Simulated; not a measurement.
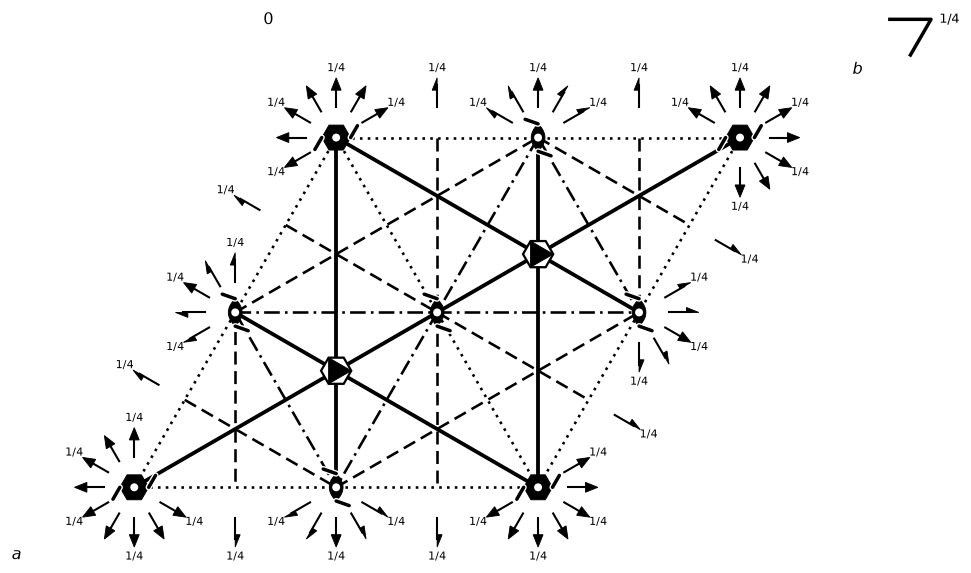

Symmetry elements of a space group, projected down c, computed from the operations of a computed or model structure of composition BaAgBi.

Symbols follow the International Tables: origin at the upper left, the third axis towards the viewer; heavy, dashed, dotted, dash-dotted and dash-dot-dot lines are mirror, in-plane glide, out-of-plane glide, diagonal (n; with arrows d) and double (e) glide planes seen edge on; arrows at the rim are 2 (full head) and 2₁ (half head) axes in the plane; the corner sign is a plane parallel to the page; fractions are heights. Handed screw axes carry their printed symbol instead of tails.

**Which space group is it?**

No. 194, P6₃/mmc; primitive hexagonal, point group 6/mmm, 24 general positions a cell.

**List the elements shown.**

−6 axes along c at (1/3, 2/3), (2/3, 1/3); 6₃ axes along c at (0, 0); 2₁ axes along c at (0, 1/2), (1/2, 0), (1/2, 1/2); inversion centres at (0, 0), (0, 1/2), (1/2, 0), (1/2, 1/2); mirror planes holding c and [1 2 0] or [2 1 0] or [−1 1 0]; in-plane glide planes holding c and [1 2 0] or [2 1 0] or [−1 1 0]; c glide planes normal to a*, at x = 0; n glide planes normal to a*, at x = 1/2; c glide planes normal to b*, at y = 0; n glide planes normal to b*, at y = 1/2; c glide planes holding c and [1 1 0]; diagonal glide planes holding c and [1 1 0]; a mirror plane normal to c at height 1/4; 2 axes along [1 1 0] at height 0; 2 axes along [1 2 0] at height 1/4; 2 axes along [2 1 0] at height 1/4; 2 axes along [−1 1 0] at height 1/4; 2 axes along a at height 0; 2 axes along b at height 0; 2₁ axes along [1 1 0] at height 0; 2₁ axes along [1 2 0] at height 1/4; 2₁ axes along [2 1 0] at height 1/4; 2₁ axes along [−1 1 0] at height 1/4; 2₁ axes along a at height 0; 2₁ axes along b at height 0. Heights repeat every half period; positions are (a, b) fractions, modulo 1.

The calculation behind this (6 atoms in its input) took 2.2 min of wall time on 2 threads (processor not recorded). The program was a development build.
